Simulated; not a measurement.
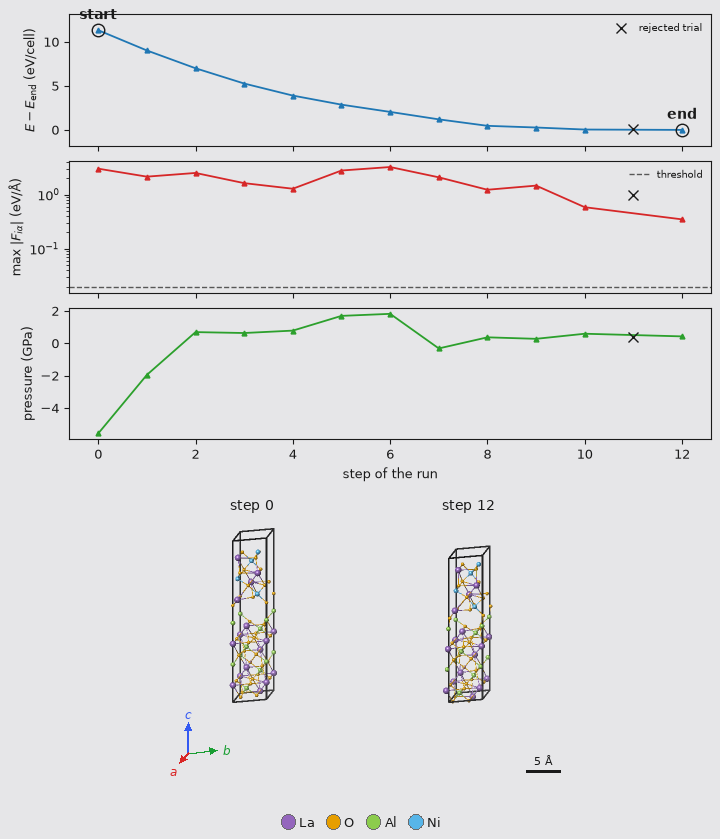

First and last geometry of a relaxation of an interface cell of composition La5Al3Ni2O15, with the history of the run. Style: ball-and-stick. Shown: the cell of the calculation, slightly off an axis.

Case: film shifted by (0, 0) in the plane.

Theory: DFT LDA, scalar-relativistic, plane waves, PAW. Set-up: plane-wave cutoff 420 eV; k-point mesh 9 × 9 × 2; occupations gaussian; smearing width 0.1 eV; no spin polarisation; cell relaxed at fixed a, b, gamma, alpha, beta; force threshold 0.02 eV/Å; at most 70 steps.

Read the history and describe the run.

The run was cut off at its time limit before the relaxation converged, so the last structure is only a point on the way. The largest move relative to the cell is that of an O atom, 1.02 Å roughly along [−1 −3 −1]. By element the largest moves are O 1.02 Å, La 1.00 Å, Ni 0.95 Å, Al 0.76 Å. Cell: a = b unchanged at 5.302 Å, c 25.156 → 22.443 Å (−10.8 %). Volume −10.8 %. Near-neighbour distances that change, for instance: La–O 4.546 → 2.397 Å, La–O 4.788 → 2.639 Å, La–Ni 5.111 → 3.207 Å, La–Ni 5.084 → 3.182 Å. New near contacts form: Al–O (2.73 → 1.70 Å), La–O (4.06 → 2.77 Å), La–O (4.08 → 2.58 Å), La–O (4.16 → 2.69 Å). Among the angles between lasting bonds that change: La–O–La 180.0° → 167.5°, La–O–La 169.6° → 157.1°, La–O–La 180.0° → 169.5°. Over 11 accepted moves (12 points after the start) the energy falls by 11.336 eV per cell of the calculation. Largest force component: 3 eV/Å at the start, 0.35 eV/Å at the end. Pressure: −5.57 GPa at the start and 0.43 GPa at the end. The line search rejected the trial step at point 11 of the run, counted from 0.

```tsv
step	E − E(0), meV/atom	largest force component, eV/Å	pressure, GPa	volume, Å³/atom	note
0	0.00	3.0064	-5.57	12.248	
1	-46.10	2.1429	-1.95	11.958	
2	-86.56	2.5077	0.69	11.670	
3	-121.29	1.6263	0.64	11.523	
4	-148.68	1.2830	0.79	11.351	
5	-169.32	2.7802	1.70	11.138	
6	-185.80	3.2251	1.82	11.040	
7	-202.74	2.0831	-0.31	11.035	
8	-217.45	1.2280	0.37	10.963	
9	-221.27	1.4649	0.28	10.961	
10	-225.89	0.5850	0.59	10.931	
11	-224.18	0.9748	0.41	10.967	rejected
12	-226.72	0.3491	0.43	10.927
```

Cost: the LDA cell relaxation behind this (50 atoms in its input) was stopped at its time limit after 53 min of wall time on 8 threads of AMD EPYC 9R45 (Zen 5), with a peak memory of 12 GiB. The command was `dft run input.yaml --threads 8 --pin off --max-ram 20480MiB --backend cpu --events-out ev --progress --plain --runs-dir out`. The host was shared, so the time is rough. The program was a development build.
